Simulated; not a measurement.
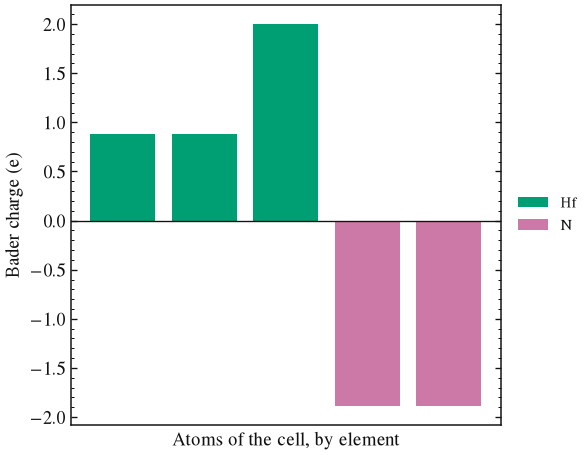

Bader charges of the atoms (positive: electrons lost).

Input of the run:

```
crystal:
  lattice:
    - [1.6127649204, 0.9311302609, 7.7956450325]
    - [-1.6127649204, 0.9311302609, 7.7956450325]
    - [0.0, -1.8622605218, 7.7956450325]
  atoms:
    - { symbol: Hf, position: [0.7792855443, 0.7792855443, 0.7792855443] }
    - { symbol: Hf, position: [0.2207144557, 0.2207144557, 0.2207144557] }
    - { symbol: Hf, position: [0.0, 0.0, 0.0] }
    - { symbol: "N", position: [0.6114926721, 0.6114926721, 0.6114926721] }
    - { symbol: "N", position: [0.3885073279, 0.3885073279, 0.3885073279] }
basis:
  ecutwfc: 420
kpoints:
  mp_grid: { grid: [12, 12, 12] }
  band_path:
    path:
      - [[0.0, 0.0, 0.0], [0.5, 0.5, 0.5], [0.82382235, 0.17617765, 0.5]]
      - [[0.5, -0.17617765, 0.17617765], [0.5, 0.0, 0.0], [0.0, 0.0, 0.0], [0.33808883, -0.33808883, 0.0]]
      - [[0.66191117, 0.0, 0.33808883], [0.5, 0.0, 0.5], [0.0, 0.0, 0.0]]
    npoints: 14
hamiltonian:
  xc: pbe
scf:
  occupations: { method: gaussian, width: 0.1 }
  n_extra_bands: 12
output:
  forces: true
  stress: true
  eigenvalues: true
  populations: true
  dos: { projected: true, de: 0.02, nscf_kmesh: { grid: [18, 18, 18] } }
  bader: true
  write_density: true
  write_potential: true
  elf: true
  volumetric_format: npy
```

Command:
```bash
dft run input.yaml --threads 1 --pin off --max-ram 2560MiB --backend cpu --events-out ev --progress --plain --runs-dir out
```

Which way does charge flow, and how much?

Answer. The Bader charges are Hf from +0.89 to +2.00 e and N −1.89 e. Electrons move from Hf to N, 3.8 e a cell.

Are all Hf atoms alike?

Answer. The charges of the Hf atoms differ by up to 1.12 e, so they sit on unlike sites.

Spin-orbit coupling is left out, which matters for Hf.

A run of the PBE single point behind this (5 atoms in its input) took 3.8 min of wall time on one thread of Intel Xeon Platinum 8259CL (Skylake/Cascade Lake), with a peak memory of 1.4 GiB. The host was shared, and the program was a development build.
